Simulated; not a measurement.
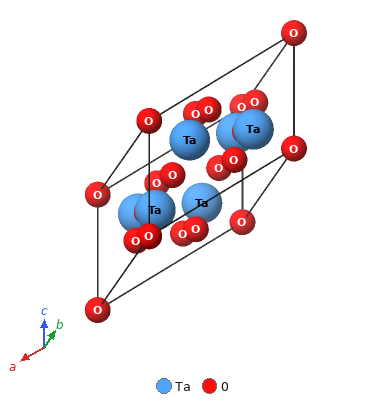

The image is a spheres-only drawing of a crystal, viewed from a general direction. Thin lines show the conventional unit cell, with boundary atoms drawn in all their periodic places.

Ta2O5, space group C2/m (No. 12), a = 8.44 Å, b = 6.77 Å, c = 5.59 Å, α = 90.00°, β = 129.93°, γ = 90.00°.

Computational set-up: DFT, r2SCAN, plane waves, PAW, a 500 eV plane-wave basis, k-points about 0.34 Å⁻¹ apart, no spin polarisation.

> What is the band gap, if any?

An insulator at this level, with a gap of 3.69 eV, indirect; the smallest direct gap is 3.84 eV.

> What value of the electronic dielectric constant results?

ε∞ averages 3.5.

It derives from a structure listed in the Materials Project. Earlier steps of the study, as a rule a relaxation of our own, may have changed the cell and positions, so they can lie some per cent off the listed ones. It was run through an electronic-structure code as a DFT input.

Run time: the run behind this (7 atoms in its input) took 77 s of wall time on 4 threads of Intel Xeon 6975P-C (Granite Rapids), with a peak memory of 2.2 GiB. The host was shared with other jobs. The program was a development build.
